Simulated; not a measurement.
MnSi$_{31}$ (cell charge −1, with a compensating background) (cell with a defect)

```
Mn Si
1.0
    -5.43383    5.43383    5.43383
     5.43383   -5.43383    5.43383
     5.43383    5.43383   -5.43383
Mn Si
1 31
Direct
  0.25000 0.50000 0.00000
  0.25000 0.75134 0.75105
  0.25000 0.00000 0.50000
  0.50134 0.25105 0.00000
  0.25000 0.25105 0.25134
  0.50134 0.50000 0.75105
  0.49895 0.74895 0.50028
  0.75000 0.00000 0.00000
  0.49895 0.00028 0.24895
  0.74972 0.24866 0.74866
  0.75000 0.50000 0.50000
  0.00105 0.75134 0.00000
  0.75028 0.74895 0.24895
  0.99866 0.99972 0.74866
  0.99866 0.24866 0.49972
  0.00105 0.50000 0.25134
  0.00006 0.25006 0.75006
  0.99976 0.50000 0.50088
  0.00111 0.75024 0.25024
  0.25000 0.00088 0.74976
  0.99976 0.00088 0.00000
  0.25000 0.24976 0.50088
  0.25000 0.50000 0.24994
  0.50024 0.75024 0.75111
  0.25000 0.74994 0.00000
  0.49889 0.99912 0.49912
  0.50024 0.25111 0.25024
  0.75088 0.50000 0.74976
  0.49994 0.50000 0.00000
  0.74912 0.74889 0.49912
  0.74912 0.99912 0.24889
  0.75088 0.24976 0.00000
```

Spin-polarised.

Level of theory: DFT PBEsol, scalar-relativistic, plane waves, PAW.

**Predict the valence pseudo-density, electron localisation function and spin density between the atoms.**

Si–Si (2.35 Å): ρ at the midpoint is about 0.56 e/Å³; the ELF peaks at about 0.95 between the atoms.
Mn–Si (2.35 Å): the density is about 0.54 e/Å³ at the midpoint; the ELF peaks at about 0.90 in the valence shell of Si, 0.9 Å from its nucleus, and is about 0.70 at the midpoint.
The largest spin moments sit on Mn: +3.0 μB in one cell of 32 atoms: a single local moment. The cell of the calculation (32 atoms) carries 3.9 μB of net spin moment.

**Does the calculation make it a metal, or give it a gap?**

It is metallic or semimetallic at this level of theory: no gap opens.

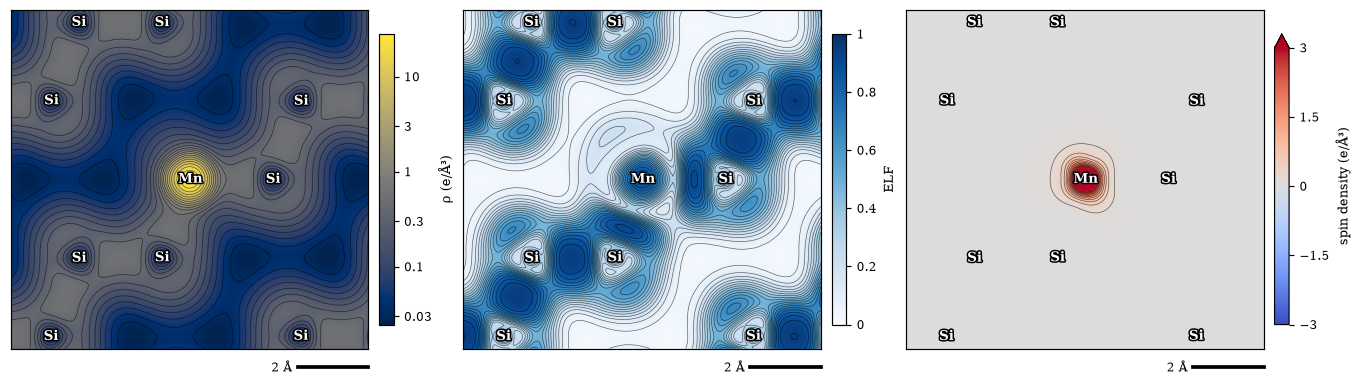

Computed valence pseudo-density, electron localisation function and spin density on the (101̄) plane of the calculation cell, in this order. 

In a PAW calculation such maps are meaningful between the atoms, not at the nuclei.

Timing: a run of the PBEsol relaxation behind this (32 atoms in its input) took 77 s of wall time on 4 threads of Arm Neoverse V2, with a peak memory of 1.8 GiB. Launch command: `dft run input.yaml --threads 4 --pin off --max-ram 6144MiB --backend cpu --events-out ev --progress --plain --runs-dir out`. The host was shared with other jobs. The program was a development build.
